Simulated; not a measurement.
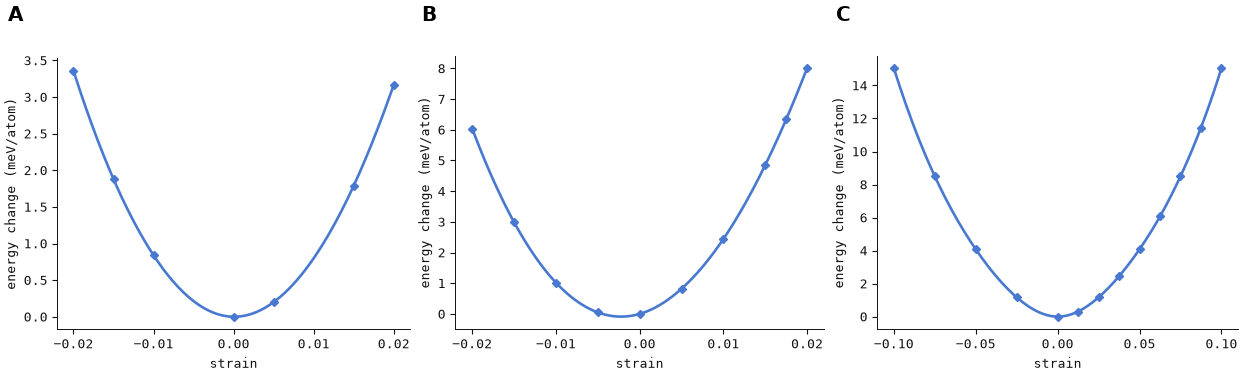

Each panel shows the energy change against strain for one of these solids: Al, P6_3/mmc (No. 194), 16.3 Å³/atom, strain pattern [1, 1, 0, 0, 0, 0]; Al₃Cu, Pm-3m (No. 221), 14.7 Å³/atom, strain pattern [0, 0, 0, 0, 0, 1]; Ge, Fd-3m (No. 227), 22.9 Å³/atom, strain pattern [0, 1, 0, 0, 0, 0].

Computed with an electronic-structure code: homogeneous strain of a crystal along one Voigt pattern with engineering shear, fractional coordinates fixed, by plane-wave density functional theory with PAW datasets, free energies less that of the undisturbed cell, pressure positive in compression; scalar-relativistic. Level: PBEsol, no spin polarisation.

Question: Which panel belongs to which solid?

Answer: A is Ge (energy change from 0.00 meV/atom to 3.36 meV/atom); B is Al (energy change from 0.00 meV/atom to 8.01 meV/atom); C is Al₃Cu (energy change from 0.00 meV/atom to 15.05 meV/atom).

Run times: 26 of the runs behind this (PBEsol single point; inputs of 2 to 4 atoms) took 2.3 to 22 s of wall time each (median 5.9 s), on one thread of AMD EPYC 9R45 (Zen 5) or Arm Neoverse V2. The hosts were shared, so the times are rough. The program was a development build.
